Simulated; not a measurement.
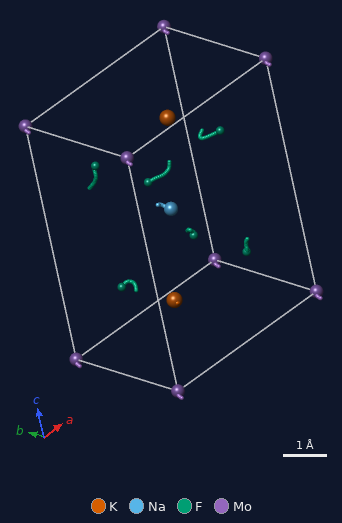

A Born-Oppenheimer molecular dynamics run of a 10-atom cell of K2NaMoF6 (set up in Fm-3m) (cell charge −1), 40 fs long. Dots mark each atom's position at evenly spaced times, in the colour of its element; spheres stand at the starting positions. Seen slightly off an axis in the reduced simulation cell.

Computed with DFT, PAW plane waves, PBE. Settings: plane-wave cutoff 420 eV; k-point mesh 3 × 3 × 3; Fermi-Dirac smearing 0.1 eV; Langevin thermostat and barostat (NPT); set temperature 2000 K; time step 2 fs; target pressure 1 GPa.

**How do the atoms move?**

In the second half of the run the atoms are, in the root-mean-square, this far from where they began (common drift taken out): F 0.42 Å, Na 0.31 Å, Mo 0.21 Å, K 0.15 Å. The run lasts only 40 fs, too short to tell vibration from diffusion.

Limits of the set-up: the cell is charged, on a uniform background, and energies carry no finite-size correction.

The run behind this (10 atoms in its input) took 77 s on 2 threads (processor not recorded). The command was `dft run input.yaml --threads 2 --pin off --max-ram 2560MiB --backend cpu --events-out ev --progress --plain --runs-dir out`. The program was a development build.
